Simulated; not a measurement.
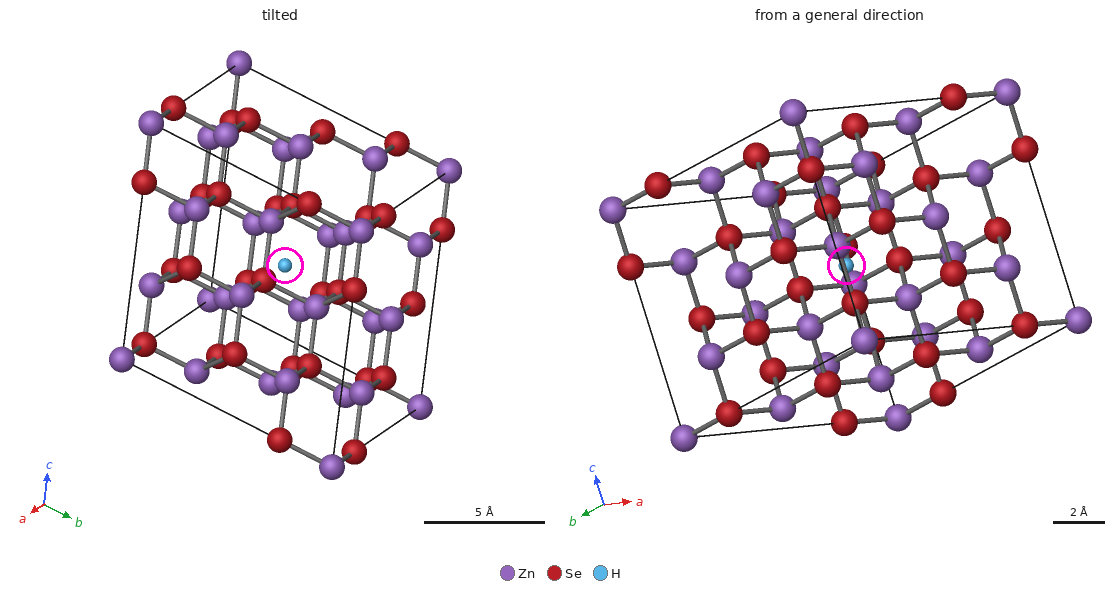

Crystal structure, ball-and-stick style, seen slightly off an axis and from a general direction. The lines enclose the supercell; boundary atoms appear with their images. The host is ZnSe, in a cell of 32 sites, and the cell is neutral. A ring marks the defect's site.

Question: Spot the defect.

Answer: An interstitial hydrogen atom. It has no bonds drawn to it.

Level of theory and settings: DFT PBE, scalar-relativistic, plane waves, PAW, plane waves up to 420 eV, 2×2×2 k-points, Gaussian smearing of 0.01 eV, collinear spins.

Question: Does the cell have a net magnetic moment?

Answer: Yes, a net moment of 1.0 μB per cell in this solution.

The atoms were relaxed in the host's cell with DFT PBE, scalar-relativistic, plane waves, PAW.

A run of the PBE relaxation behind this (33 atoms in its input) took 2.4 min of wall time on 4 threads of Intel Xeon 6975P-C (Granite Rapids), with a peak memory of 4.2 GiB. The machine was shared, and the program was a development build.
